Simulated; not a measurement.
Input

```
crystal:
  lattice:
    - [3.598988, 0.0, 0.0]
    - [0.0, 3.598988, 0.0]
    - [-1.799494, -1.799494, 3.448435]
  atoms:
    - { symbol: Ga, position: [0.0, 0.0, 0.0] }
    - { symbol: Co, position: [0.25, 0.75, 0.5], spin: 3.0 }
    - { symbol: Co, position: [0.75, 0.25, 0.5], spin: 3.0 }
    - { symbol: Co, position: [0.5, 0.5, 0.0], spin: 3.0 }
magnetization:
  spin_polarized: true
basis:
  ecutwfc: 500
  fft_grid_basis: typed
kpoints:
  mp_grid: { grid: [10, 10, 10] }
hamiltonian:
  xc: r2scan
scf:
  occupations: { method: gaussian, width: 0.05 }
output:
  forces: true
  stress: true
  eigenvalues: true
  bader: true
  write_density: true
  volumetric_format: npy
  populations: true
  elf: true
```

Run with:

```sh
dft run input.yaml --threads 2 --pin off --max-ram 4096MiB --backend cpu --events-out ev --progress --plain --runs-dir out
```

The picture shows the conventional cell (a = 3.60 Å, b = 3.60 Å, c = 6.90 Å, α = 90.00°, β = 90.00°, γ = 90.00°).

Space group I4/mmm; the calculation finds a residual pressure of about 7 GPa at this fixed cell; spin-polarised. Net moment 4.8 μB in the 4-atom cell of the calculation; not all magnetic orders were tried. r2SCAN tends to overestimate the moments of metals. The cell comes from a database of computed structures, not from a measurement.

Theory: DFT r2SCAN, scalar-relativistic, plane waves, PAW.

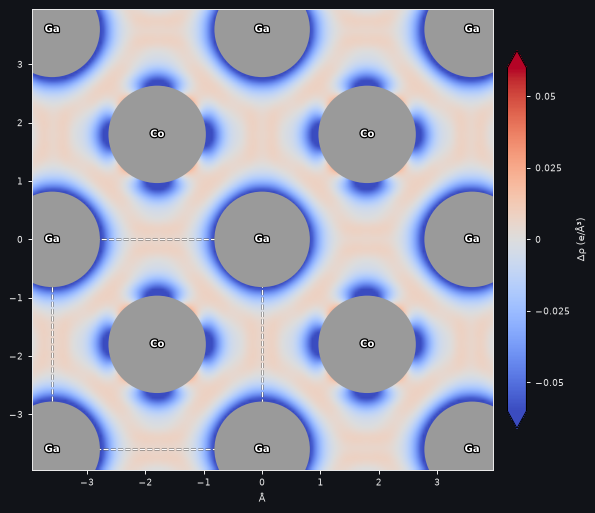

GaCo3. Bonding charge density, ρ(crystal) − Σ ρ(neutral atoms): a map on the (001) plane of the conventional cell, with grey discs over the atomic cores. Cores are masked to 0.8 Å (Ga) and 0.8 Å (Co).

The plotted fields are those of the smooth pseudo-waves, so they aren't physical inside the PAW spheres.

What does the deformation density say about the bonding?

Co–Ga (2.49 Å): Δρ is +0.007 e/Å³ at the midpoint. Co–Co (2.49 Å): Δρ is +0.02 e/Å³ at the midpoint (this contact isn't in the plane drawn). Over the whole cell, outside the masked cores, the largest gain lies at the edge of the masked core of Co, and the largest loss lies there too, in other directions. The rearranged charge, half the integral of |Δρ|, is about 0.17 e an atom. Bader charges: Ga +0.21 and Co −0.07 e. Among metals such charges hang on how the charge between the atoms is shared out.

Does the calculation give a gap?

It is a metal at this level of theory.

Cost of the run: 110 s on 2 threads of Arm Neoverse V1, on a shared host, peak memory 0.85 GiB.
